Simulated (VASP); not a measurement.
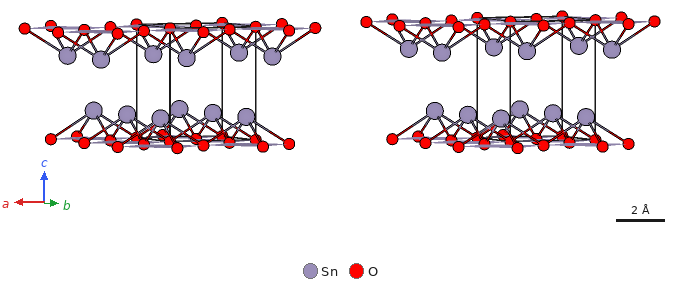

Two geometries of solid SnO (set up in P4/nmm), drawn at one scale. One is the start of a relaxation, the other its converged end. A polyhedral model of the cell of the calculation, repeated 2 × 2 × 1 with one cell outlined, seen from a free direction.

Computed with Kohn-Sham DFT of a periodic cell, HSE06, VASP PAW PBE potentials, recommended in VASP. Settings: plane-wave cutoff 520 eV; k-point mesh 4 × 4 × 4; occupations gaussian; smearing width 0.03 eV; no spin polarisation.

**Which geometry has the lower energy?**

The right one is the relaxed one. The run lets cell and atoms move. The energy falls by 10.7 meV per atom in 10 geometry steps. The largest force component goes from 0.66 to 0.0048 eV/Å. The pressure goes from −2.19 to 0.01 GPa. The largest moves relative to the cell, 0.080 Å, are those of Sn atoms. O stays in place. The volume changes by +4.0 %, with a = b 3.835 → 3.803 Å (−0.8 %), c 4.728 → 5.001 Å (+5.8 %). Near-neighbour distances that change, for instance: O–Sn 2.243 → 2.222 Å. The space group stays P4/nmm (No. 129).

Limits of the set-up: without a dispersion correction the spacing of layers or molecules that only dispersion holds together is unreliable.

Time and hardware: the HSE06 cell relaxation behind this (4 atoms in its input) took 34 min (wall time) on 4 MPI ranks of Intel Xeon 6975P-C (Granite Rapids). Command: `mpirun -np 4 vasp_std > vasp.out`. The host was shared, so the time is rough.
